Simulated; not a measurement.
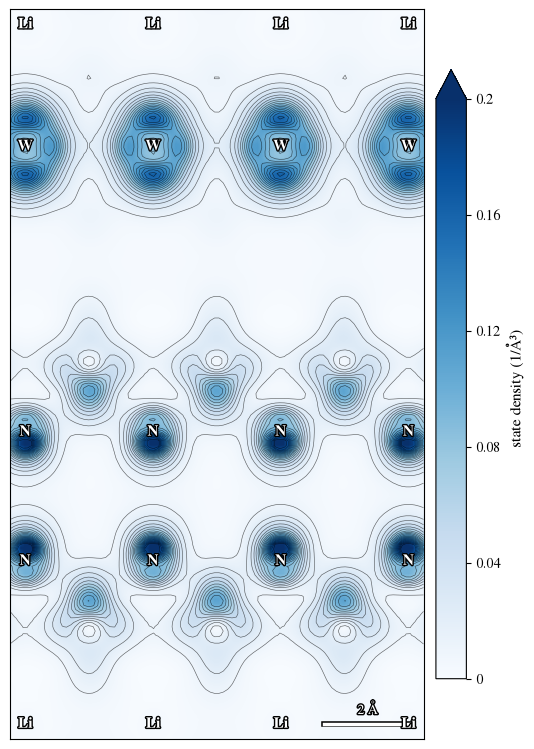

The picture shows: LiWN₂. Density of the Kohn–Sham states from −0.25 to +0.25 eV about the Fermi level (the states at the Fermi level), scaled to one electron a cell: a map on the (100) plane of the conventional cell.

Space group R3m; not relaxed (largest force 0.8 eV/Å); the calculation finds a residual pressure of about −13 GPa at this fixed cell. Spin-orbit coupling, left out here, splits and shifts the levels of such heavy elements, by tenths of an eV up to several eV. The cell comes from a database of computed structures, not from a measurement.

All numbers below come from an electronic-structure code, DFT LDA, scalar-relativistic, plane waves, PAW.

In a PAW calculation such maps are meaningful between the atoms, not at the nuclei.

```yaml
crystal:
  lattice:
    - [2.96089, 0.00000, 0.00000]
    - [-1.48045, 2.56421, 0.00000]
    - [0.00000, 0.00000, 16.21005]
  atoms:
    - { symbol: Li, position: [0.66667, 0.33333, 0.50424] }
    - { symbol: Li, position: [0.33333, 0.66667, 0.83757] }
    - { symbol: Li, position: [0.00000, 0.00000, 0.17091] }
    - { symbol: W, position: [0.00000, 0.00000, 0.99669] }
    - { symbol: W, position: [0.66667, 0.33333, 0.33002] }
    - { symbol: W, position: [0.33333, 0.66667, 0.66335] }
    - { symbol: N, position: [0.66667, 0.33333, 0.73726] }
    - { symbol: N, position: [0.00000, 0.00000, 0.40392] }
    - { symbol: N, position: [0.33333, 0.66667, 0.07059] }
    - { symbol: N, position: [0.66667, 0.33333, 0.92182] }
    - { symbol: N, position: [0.00000, 0.00000, 0.58848] }
    - { symbol: N, position: [0.33333, 0.66667, 0.25515] }
```

Question: What is the character of these states?

Answer: Projected on a minimal set of atomic orbitals (Löwdin), they are W 5d (60 %) and N 2p (35 %).
In space (atomic cells sized by Bader volumes) the density divides as N about 50 %, W about 50 % and Li little.

Time and hardware: of two timed runs behind this (inputs of 4 atoms), the shorter took 27 s of wall time and the longer 81 s, on one thread of Arm Neoverse N1. Launch command: `dft run input.yaml --threads 1 --pin off --max-ram 2560MiB --backend cpu --events-out ev --progress --plain --runs-dir out`. The hosts were shared, so the times are rough. The program was a development build.
